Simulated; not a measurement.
# Geometry relaxation, with input and output: Ti₈Al₂₄N (part 1 of 3)

- system: Ti₈Al₂₄N (slab, 33 atoms in the cell)
- method: DFT PBE, scalar-relativistic, plane waves, PAW, no spin polarisation

The structure derives from an entry of the Crystallography Open Database. The input holds or restrains some coordinates. It belongs to a series of runs on one base structure; here: N at the far end of a hop. Figures and captions count atoms from 1; the log counts them from 0 in places.

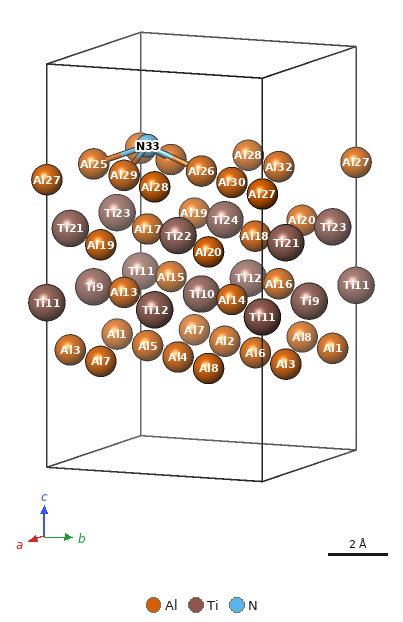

Fig. 1: The starting structure (ball-and-stick view of the cell of the calculation, with the vacuum cut short, seen slightly off an axis; atoms are numbered from 1 in the order of the input). An atom can appear more than once, as a periodic image.

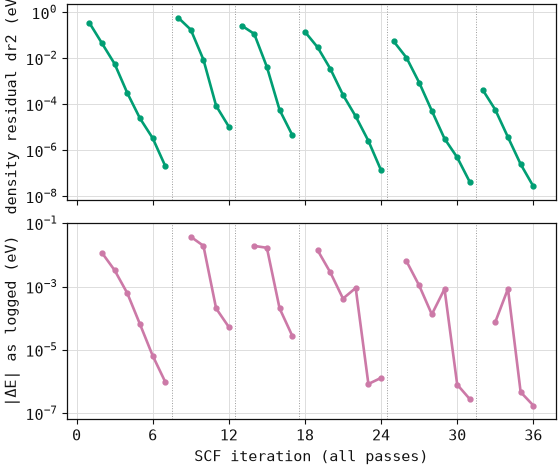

Fig. 2: Convergence of the self-consistent field: density residual dr2 and size of the energy change against the SCF iteration. The dotted lines part the SCF passes of the relaxation: geometry steps, rejected trials and re-solves on a re-selected basis. The 6 passes take 5 to 7 iterations each, 36 in all.

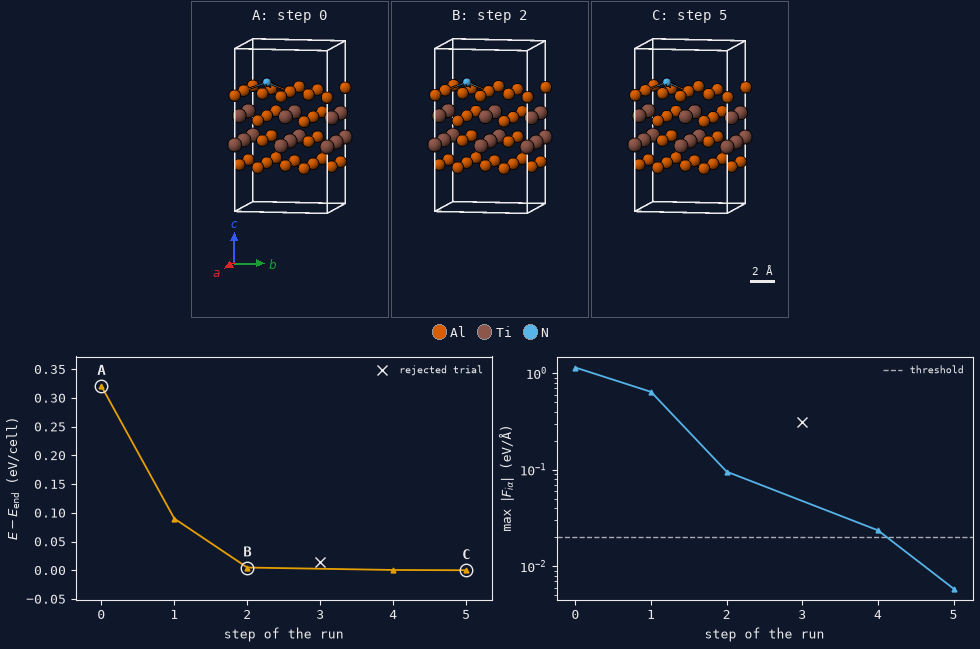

Fig. 3: Frames of the restrained relaxation (ball-and-stick view of the cell of the calculation, with the vacuum cut short, seen slightly off an axis) above the curves, on which the letters mark them (the first geometry is step 0 here and step 1 in the log).

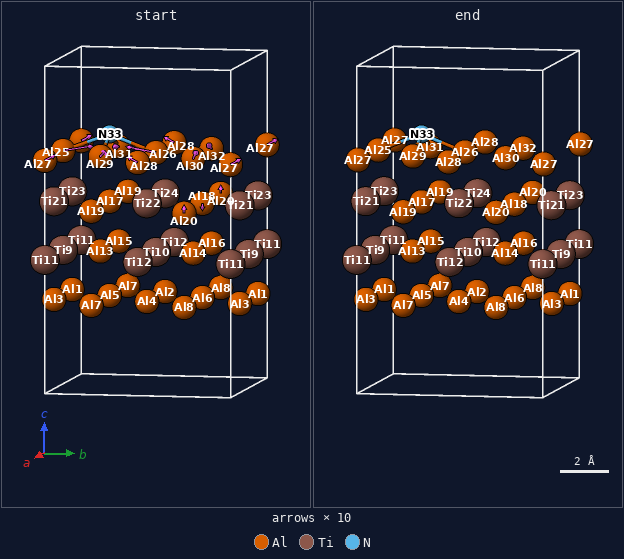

Fig. 4: Before (left) and after (right) the restrained relaxation, at one scale (ball-and-stick view of the cell of the calculation, with the vacuum cut short, seen slightly off an axis). The pink arrows give the displacements, magnified 10 times. The largest moves, 0.14 Å, are those of Al25 and Al26. By element the largest moves are Al 0.14 Å, Ti 0.02 Å. N stays in place. The cell stays as it was. Among the contacts that change: Al25–N33 2.140 → 2.005 Å, Al29–N33 2.104 → 2.012 Å. Over 5 geometry steps the energy falls by 0.321 eV per cell of the calculation. Largest force component left free by the constraints: 1.1 eV/Å at the start, 0.0059 eV/Å at the end. The line search rejected the trial step at point 3 (counted from 0) and went back. (Atoms are counted from 1 in the order of the input.)

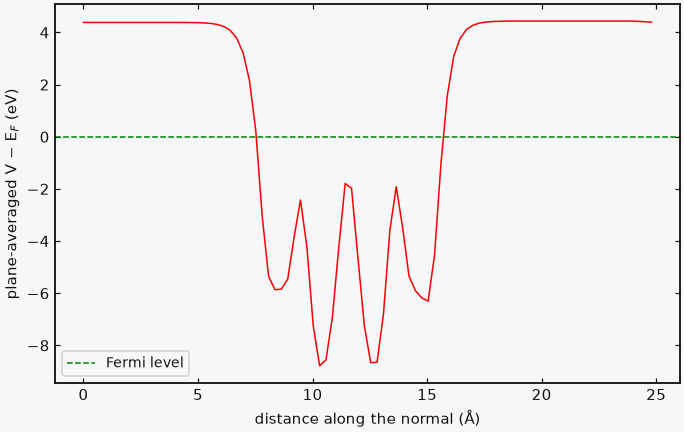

Fig. 5: Plane average of the electrostatic potential energy of an electron across the cell, from the Fermi level. The vacuum level lies 4.44 eV above the Fermi level on the upper side and 4.38 eV on the lower.

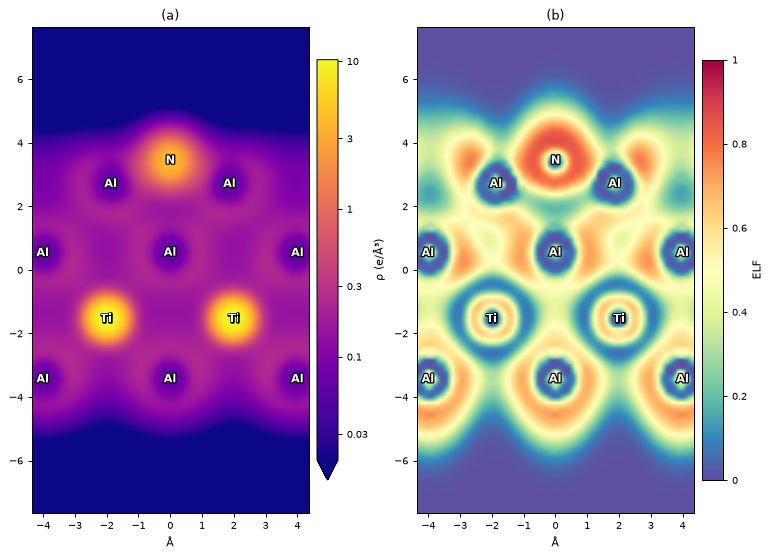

Fig. 6: (a) valence electron density; (b) ELF on the (100) plane of the calculation cell, a cut from vacuum to vacuum. Al–N (2.01 Å): ρ at the midpoint is about 0.54 e/Å³; the ELF is about 0.75 at the midpoint. Ti–Al (2.76 Å): ρ at the midpoint is about 0.22 e/Å³; the ELF is about 0.35 at the midpoint (no shared electron pair). Ti–Al (2.76 Å): ρ at the midpoint is about 0.22 e/Å³; the ELF is about 0.35 at the midpoint; no localised pair between them. Ti–Al (2.89 Å): ρ is about 0.19 e/Å³ halfway; the ELF is about 0.35 at the midpoint; no localised pair between them. The density dies away to nearly zero in the vacuum. The strong features right at Ti lie inside the PAW spheres (semicore, d or f shells) and say nothing about bonding. The fields are those of the smooth PAW valence density.

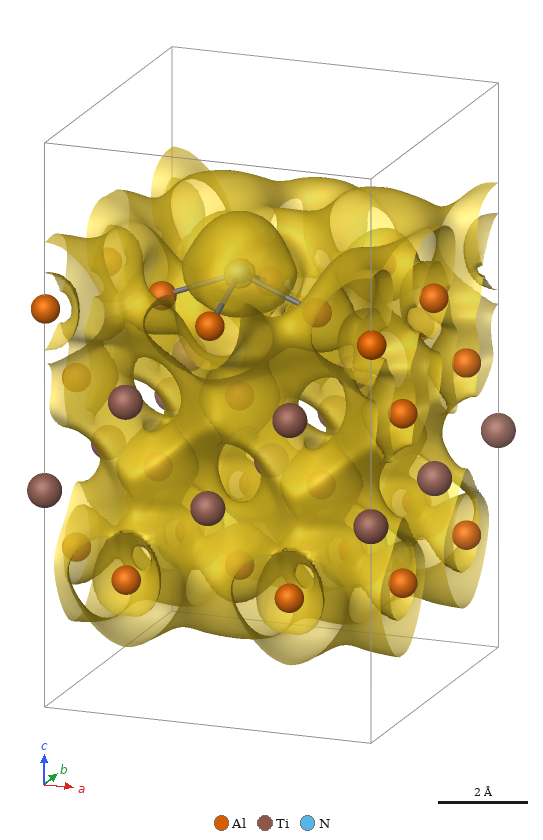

Fig. 7: Isosurface of the electron localisation function at 0.55 (yellow), seen slightly off an axis. Core shells and regions of very low density are left out. Sticks mark near contacts. Along the contacts the grid gives the following. Al–N (2.01 Å): the ELF is about 0.75 at the midpoint. Ti–Al (2.73 Å): the ELF is about 0.40 at the midpoint; no shared electron pair.

The input that produced these results follows, with the program's output.

Input file:
```yaml
crystal:
  lattice:
    - [7.8665414453, 0.0, 0.0]
    - [0.0, 8.0154941106, 0.0]
    - [0.0, 0.0, 25.0747359992]
  atoms:
    - { symbol: Al, position: [0.25, 0.0, 0.3389866198] }
    - { symbol: Al, position: [0.25, 0.5, 0.3389866198] }
    - { symbol: Al, position: [0.75, 0.0, 0.3389866198] }
    - { symbol: Al, position: [0.75, 0.5, 0.3389866198] }
    - { symbol: Al, position: [0.5, 0.25, 0.3389866198] }
    - { symbol: Al, position: [0.5, 0.75, 0.3389866198] }
    - { symbol: Al, position: [0.0, 0.25, 0.3389866198] }
    - { symbol: Al, position: [0.0, 0.75, 0.3389866198] }
    - { symbol: Ti, position: [0.5, 0.0, 0.4145827906] }
    - { symbol: Ti, position: [0.5, 0.5, 0.4145827906] }
    - { symbol: Ti, position: [0.0, 0.0, 0.4145827906] }
    - { symbol: Ti, position: [0.0, 0.5, 0.4145827906] }
    - { symbol: Al, position: [0.75, 0.25, 0.4227658128] }
    - { symbol: Al, position: [0.75, 0.75, 0.4227658128] }
    - { symbol: Al, position: [0.25, 0.25, 0.4227658128] }
    - { symbol: Al, position: [0.25, 0.75, 0.4227658128] }
    - { symbol: Al, position: [0.5, 0.25, 0.4988611816] }
    - { symbol: Al, position: [0.5, 0.75, 0.4988611816] }
    - { symbol: Al, position: [0.0, 0.25, 0.4988611816] }
    - { symbol: Al, position: [0.0, 0.75, 0.4988611816] }
    - { symbol: Ti, position: [0.75, 0.0, 0.5056031676] }
    - { symbol: Ti, position: [0.75, 0.5, 0.5056031676] }
    - { symbol: Ti, position: [0.25, 0.0, 0.5056031676] }
    - { symbol: Ti, position: [0.25, 0.5, 0.5056031676] }
    - { symbol: Al, position: [0.5, 0.0, 0.5832137864] }
    - { symbol: Al, position: [0.5, 0.5, 0.5832137864] }
    - { symbol: Al, position: [0.0, 0.0, 0.5832137864] }
    - { symbol: Al, position: [0.0, 0.5, 0.5832137864] }
    - { symbol: Al, position: [0.75, 0.25, 0.5833062954] }
    - { symbol: Al, position: [0.75, 0.75, 0.5833062954] }
    - { symbol: Al, position: [0.25, 0.25, 0.5833062954] }
    - { symbol: Al, position: [0.25, 0.75, 0.5833062954] }
    - { symbol: "N", position: [0.5000032144, 0.2500256589, 0.6130997786] }
basis:
  ecutwfc: 420
kpoints:
  mp_grid: { grid: [4, 4, 1] }
hamiltonian:
  xc: pbe
scf:
  occupations: { method: gaussian, width: 0.1 }
output:
  forces: true
  eigenvalues: true
  write_density: true
  write_potential: true
  elf: true
  volumetric_format: npy
relax:
  adjacent_minimum: "off"
  f_tol: 0.02
  max_steps: 70
  constraints: [{ sites: [0, 1, 2, 3, 4, 5, 6, 7, 8, 9, 10, 11, 12, 13, 14, 15] }]
efield:
  axis: 3
  dipole_correction: true
  ramp_width: 0.04
```

Run as:
```bash
dft run input.yaml --threads 4 --pin off --max-ram 10240MiB --backend cpu --events-out ev --progress --plain --runs-dir out
```

What the program printed:
```
Warning: the atoms were moved onto the symmetric positions of the space group found under crystal.symmetry.tolerance 1.0e-5 (fractional; no operation is sought that the atoms, as they stand in a round, miss by more than twice it, and no atom is moved by as much as it), and the run uses the moved positions. Before a round's move an operation carried an atom to 4.90e-5 Å from where it should land, the largest such distance. Atom 32 (counting from 0) moved farthest, by 2.53e-5 Å; the longest move in fractions of the cell, of whichever atom, is 0.32 of the tolerance, in 1 round. To run the atoms as typed, lower crystal.symmetry.tolerance until the operations that they miss are no longer found, or set crystal.symmetry.detect: false (a key that needs symmetry detection or time reversal refuses this as the deck is read). The positions used, in the order of the run's atom list: position: [0.25000000000000006, 0.0, 0.3389866198]; position: [0.25000000000000006, 0.5, 0.3389866198]; position: [0.75, 0.0, 0.3389866198]; position: [0.75, 0.5, 0.3389866198]; position: [0.5, 0.25, 0.3389866198]; position: [0.5, 0.75, 0.3389866198]; position: [5.382899673756999e-17, 0.25, 0.3389866198]; position: [5.382899673756999e-17, 0.75, 0.3389866198]; position: [0.5, 0.0, 0.4145827906]; position: [0.5, 0.5, 0.4145827906]; position: [5.382899673756999e-17, 0.0, 0.4145827906]; position: [5.382899673756999e-17, 0.5, 0.4145827906]; position: [0.75, 0.25, 0.4227658128]; position: [0.75, 0.75, 0.4227658128]; position: [0.25000000000000006, 0.25, 0.4227658128]; position: [0.25000000000000006, 0.75, 0.4227658128]; position: [0.5, 0.25, 0.4988611816]; position: [0.5, 0.75, 0.4988611816]; position: [5.382899673756999e-17, 0.25, 0.4988611816]; position: [5.382899673756999e-17, 0.75, 0.4988611816]; position: [0.75, 0.0, 0.5056031676]; position: [0.75, 0.5, 0.5056031676]; position: [0.25000000000000006, 0.0, 0.5056031676]; position: [0.25000000000000006, 0.5, 0.5056031676]; position: [0.5, 0.0, 0.5832137864]; position: [0.5, 0.5, 0.5832137864]; position: [5.382899673756999e-17, 0.0, 0.5832137864]; position: [5.382899673756999e-17, 0.5, 0.5832137864]; position: [0.75, 0.25, 0.5833062954]; position: [0.75, 0.75, 0.5833062954]; position: [0.25000000000000006, 0.25, 0.5833062954]; position: [0.25000000000000006, 0.75, 0.5833062954]; position: [0.5, 0.2500256589, 0.6130997786];
Engine: dft, x86_64-unknown-linux-gnu
Pseudopotentials: kind: paw
Pseudopotential: Al, paw, valence charge 3, recommended cutoff 420 eV (normal), Al.paw
Pseudopotential: Ti, paw, valence charge 12, recommended cutoff 420 eV (normal), Ti.paw
Pseudopotential: N, paw, valence charge 5, recommended cutoff 420 eV (normal), N.paw
Functional definition: PBE
  parameter kappa = 0.804
  parameter beta = 0.06672455060314922
  exchange = pbe_x(kappa = kappa, mu = beta*pi^2/3)
  correlation = pbe_c(beta = beta)
Crystal: 33 atoms, lattice volume = 1581.068 Å³
Basis set: ecut = 420 eV, 30887 PW (Γ), exchange–correlation on 108×108×360 points (8 copies of the dense FFT grid, shifted against one another)
Bands: 120, of which v1, the nominal top of the filled ones, is band 87 counted from 1 (86 counted from 0)
Symmetry: 2 space group operations
Space group: Pm (ITA 6), of the structure as read, at distance tolerance 1.2e-4 Å
k-points: 9 of 16 (time reversal used)
Non-local potential: Al, projectors of the file, l = 0: 2, l = 1: 2, l = 2: 1
Non-local potential: Ti, projectors of the file, l = 0: 3, l = 1: 2, l = 2: 3, l = 3: 1
Non-local potential: N, projectors of the file, l = 0: 2, l = 1: 2, l = 2: 1
PAW form: soft (Blöchl's): semilocal exchange-correlation on the pseudo side does not see the compensation charge
PAW one-centre angular grid: Al, 110 points (default); XC on 64 Gauss nodes
PAW one-centre angular grid: Ti, 590 points (default); XC on 64 Gauss nodes
PAW one-centre angular grid: N, 110 points (default); XC on 64 Gauss nodes
Initial density: superposition of atomic densities (neutral atoms: chi_scale 0, normalization atom), corrected by the library's trained network
Initial wavefunctions: pseudopotential atomic-orbital guess
Functional: x = pbe(κ = 0.804, μ = 0.2195149727645171), c = pbe(β = 0.06672455060314922)
SCF iter   1: F=—  HF=-33282.063109 eV  |F-HF|=—  |Δ(HF+E_count)|=         —  Δρ=2.89e-3  dr2=3.53e-1  ethr=1.77e-3  p=-0.116 e·Å  D=-1.33e-2 V/Å  ΔV_dip=0.33 eV  dr2_dipole=9.52e-2  V_vac-E_F(+/−)=4.59/4.25 eV  ⟨swp⟩=8.4  Hψ=5629  notcnv=0
efield: sawtooth ramp at fractional position 0.9560 (placed from the atoms, in the widest stretch of the axis that holds none; the zero of the levels goes with the place), width 0.0400; the density the first Hamiltonian is built on has a dipole p = -0.116 e·Å; the dipole correction subtracts the counter field D = -1.33e-2 V/Å, which shifts the + side's vacuum level by +0.33 eV against the − side's; the planar-averaged density in the ramp window peaks in size at 4.8e-6 e/Å³
preconditioner: auto → LDOS  [metal: Δε(μ)=0.035 eV  Ē_g=4.835 eV  σ=0.100 eV  W_gap=0.19  n_scr=194 (ndim 8)  ℏωp=9.7 eV  f_vac=0.572  D(μ)=17.30/eV (n_scr^D=74)  β→1.0]
SCF iter   2: F=—  HF=-33282.051361 eV  |F-HF|=—  |Δ(HF+E_count)|=   1.17e-2  Δρ=1.21e-3  dr2=4.49e-2  ethr=2.04e-4  p=-0.040 e·Å  D=-4.59e-3 V/Å  ΔV_dip=0.12 eV  dr2_dipole=4.30e-3  V_vac-E_F(+/−)=4.50/4.39 eV  ⟨swp⟩=2.0  Hψ=1830  notcnv=0  defer=188
SCF iter   3: F=—  HF=-33282.048080 eV  |F-HF|=—  |Δ(HF+E_count)|=   3.28e-3  Δρ=4.08e-4  dr2=5.70e-3  ethr=2.59e-5  p=-0.055 e·Å  D=-6.34e-3 V/Å  ΔV_dip=0.16 eV  dr2_dipole=1.54e-4  V_vac-E_F(+/−)=4.54/4.38 eV  ⟨swp⟩=2.0  Hψ=1376  notcnv=0  defer=188
SCF iter   4: F=—  HF=-33282.048696 eV  |F-HF|=—  |Δ(HF+E_count)|=   6.16e-4  Δρ=8.79e-5  dr2=3.07e-4  ethr=3.29e-6  p=-0.050 e·Å  D=-5.73e-3 V/Å  ΔV_dip=0.14 eV  dr2_dipole=1.59e-5  V_vac-E_F(+/−)=4.53/4.39 eV  ⟨swp⟩=2.8  Hψ=1467  notcnv=0  defer=159
SCF iter   5: F=—  HF=-33282.048761 eV  |F-HF|=—  |Δ(HF+E_count)|=   6.46e-5  Δρ=2.50e-5  dr2=2.42e-5  ethr=1.77e-7  p=-0.050 e·Å  D=-5.68e-3 V/Å  ΔV_dip=0.14 eV  dr2_dipole=4.08e-6  V_vac-E_F(+/−)=4.53/4.39 eV  ⟨swp⟩=2.0  Hψ=1371  notcnv=0  defer=97
iter 6 did not close the SCF: its close was put off until two iterations running show no level that it waits for move by more than its bar (scf_convergence_deferred on its scf_iter line)
SCF iter   6: F=-33282.048766 eV  HF=-33282.048767 eV  |F-HF|=9.23e-7  |Δ(HF+E_count)|=   6.56e-6  Δρ=8.60e-6  dr2=3.36e-6  ethr=5.78e-9  p=-0.049 e·Å  D=-5.63e-3 V/Å  ΔV_dip=0.14 eV  dr2_dipole=1.19e-9  V_vac-E_F(+/−)=4.53/4.39 eV  ⟨swp⟩=25.6  Hψ=12007  notcnv=0
SCF iter   7: F=-33282.048768 eV  HF=-33282.048768 eV  |F-HF|=1.51e-7  |Δ(HF+E_count)|=   9.60e-7  Δρ=2.83e-6  dr2=2.00e-7  ethr=1.94e-9  p=-0.049 e·Å  D=-5.63e-3 V/Å  ΔV_dip=0.14 eV  dr2_dipole=6.07e-11  V_vac-E_F(+/−)=4.53/4.39 eV  ⟨swp⟩=10.8  Hψ=7939  notcnv=0
SCF 1 converged in 7 iterations: F = -33282.048768 eV  dr2 = 2.00e-7
  greatest PAW one-centre occupation: 0.999 electrons in one spin orbital (limit 2), on the Ti atom at site 10 (counted from 0), in its partial waves of l = 0
relax step   1: F+E_penalty+E_count = -33282.04876820 eV  Δ(F+E_penalty+E_count) = +0.000e0 eV  max|allowed force component| = 1.145e0 eV/Å  Δτ_max = 0.0000 Å  (7 SCF iters, dr2 threshold 1.00e-5 eV, accepted)
Initial density: handed on by an earlier stage of this run
Initial wavefunctions: those handed on with the density
iter 1 solved again at ethr=3.57e-4 eV; its pass at ethr=3.10e-3 eV (dr2=6.18e-1 eV) is discarded
```

Timing: the PBE relaxation behind this (33 atoms in its input) took 2.6 min of wall time on 4 threads of Intel Xeon 6975P-C (Granite Rapids), with a peak memory of 4.2 GiB. The host was shared, so the time is rough. The program was a development build.
